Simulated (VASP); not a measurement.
**A series of single points on Hg**

System: Hg (I4/mmm, 1 atom in the cell).
Method: Kohn-Sham DFT of a periodic cell, PBE, VASP PAW PBE potentials, recommended, no spin polarisation (VASP 6.6.1).

The 7 runs differ only in the geometry, by an even scaling of the cell at fixed fractional positions. The structure derives from a Materials Project entry.

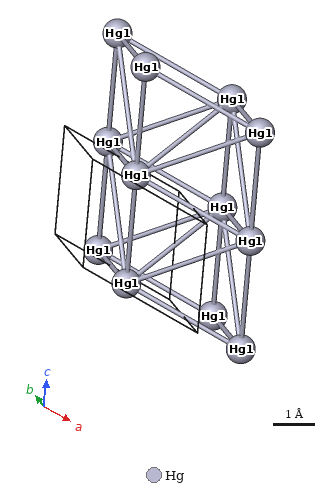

Figure 1. The structure of run 4 (ball-and-stick view of the cell of the calculation, repeated 2 × 2 × 2, seen slightly off an axis; atoms are numbered from 1 in the order of the input).

### INCAR of run 4
```
SYSTEM = Hg
ALGO = Normal
EDIFF = 1E-7
ENCUT = 520
GGA = PE
ISIF = 2
ISMEAR = -1
LASPH = .TRUE.
LCHARG = .FALSE.
LREAL = .FALSE.
LWAVE = .FALSE.
NBANDS = 12
NELM = 80
PREC = Accurate
SIGMA = 0.05
```

### KPOINTS of run 4
```
k-points
0
G
  10 10 10
  0 0 0
```

### POSCAR of run 4
```
Hg
1.0
   -1.8767364354      1.8767364354      1.9168448550
    1.8767364354     -1.8767364354      1.9168448550
    1.8767364354      1.8767364354     -1.9168448550
Hg
1
Direct
    0.5000000000      0.5000000000      0.0000000000
```

Command:
```bash
cat potpaw_PBE.64/Hg/POTCAR > POTCAR
mpirun -np 1 vasp_std > vasp.out
```

Lattice vectors (Å) and fractional positions of run 4:
```
  -1.876736    1.876736    1.916845
   1.876736   -1.876736    1.916845
   1.876736    1.876736   -1.916845
Hg  0.500000  0.500000  0.000000
```

Run 5 has the same physical settings and fractional positions; its lattice vectors (Å) are:
```
  -1.889166    1.889166    1.929540
   1.889166   -1.889166    1.929540
   1.889166    1.889166   -1.929540
```

### Results, with one run withheld

```tsv
run	volume per atom (Å³)	free energy per atom, from the lowest run given (meV)	pressure (GPa)
1	25.385	34.40	3.00
2	25.925	25.03	2.40
3	26.465	17.44	1.94
4	27.006	11.25	1.56
5	27.546	?	?
6	28.086	2.58	0.84
7	28.626	0.00	0.53
```

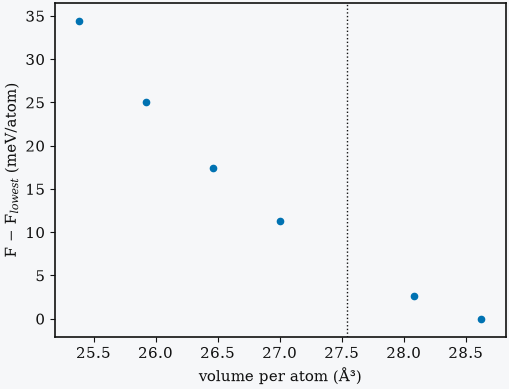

Figure 2. Free energy per atom of the runs given; the dotted line marks run 5.

Fit the runs given and predict run 5.

A cubic polynomial in V^(−2/3) (the Birch–Murnaghan form), fitted to the 6 runs given, misses them by at most 0.05 meV per atom. With x = V^(−2/3) − 0.11145 Å⁻², it reads F = 12.569 + 3906.8 x + 2.5816e+05 x² + 1.05e+06 x³ (meV per atom). At run 5 it gives 6.33 meV per atom, and the run itself gives 6.30. The slope of the fit gives a pressure −dF/dV of 1.27 GPa there, and the run prints 1.20 GPa. The two needn't agree exactly: the fit is approximate, and the printed stress carries an error of its own. The fit has no minimum inside this range.

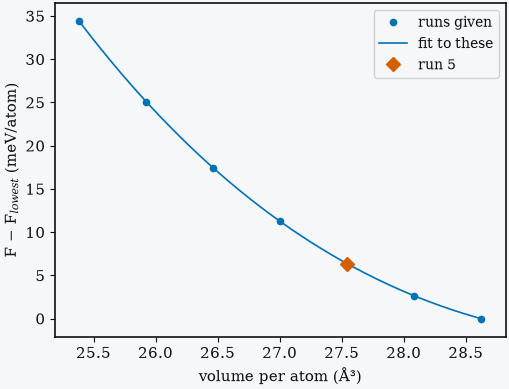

Figure 3. The fit and the withheld run.

### OSZICAR and lines of OUTCAR (run 5)
```
N       E                     dE             d eps       ncg     rms          rms(c)
DAV:   1     0.715168568878E+02    0.71517E+02   -0.62730E+03  2504   0.936E+02
DAV:   2     0.113533620429E+01   -0.70382E+02   -0.65920E+02  2644   0.223E+02
DAV:   3    -0.189776851662E+00   -0.13251E+01   -0.13242E+01  2928   0.336E+01
DAV:   4    -0.191139166453E+00   -0.13623E-02   -0.13623E-02  2652   0.112E+00
DAV:   5    -0.191141312047E+00   -0.21456E-05   -0.21457E-05  2844   0.434E-02    0.218E+00
DAV:   6    -0.174918257497E+00    0.16223E-01   -0.42052E-02  2840   0.227E+00    0.171E+00
DAV:   7    -0.174082971431E+00    0.83529E-03   -0.56809E-03  2788   0.718E-01    0.803E-01
DAV:   8    -0.174227608924E+00   -0.14464E-03   -0.64967E-04  2556   0.306E-01    0.289E-02
DAV:   9    -0.174249743735E+00   -0.22135E-04   -0.13536E-05  2752   0.325E-02    0.103E-02
DAV:  10    -0.174253857300E+00   -0.41136E-05   -0.46135E-06  2548   0.212E-02    0.857E-04
DAV:  11    -0.174253785176E+00    0.72123E-07   -0.22006E-08  1860   0.991E-04
   1 F= -.17425379E+00 E0= -.17340980E+00  d E =-.168797E-02
[... from OUTCAR:]
  free energy    TOTEN  =        -0.17425379 eV
  energy without entropy =       -0.17256582  energy(sigma->0) =       -0.17340980
 E-fermi :   1.5646     XC(G=0): -10.0161     alpha+bet : -5.6746
  free  energy   TOTEN  =        -0.1742537852 eV
  energy  without entropy=       -0.1725658181  energy(sigma->0) =       -0.17340980
```

Notes: Spin–orbit coupling is left out, which matters for Hg.

Wall times: PBE single point, 8.3 s; PBE equation of state (6 runs), 11 to 31 s each. They ran on one MPI rank of Intel Xeon Platinum 8488C (Sapphire Rapids). This isn't a like-for-like benchmark. The hosts were shared, so the times are rough.
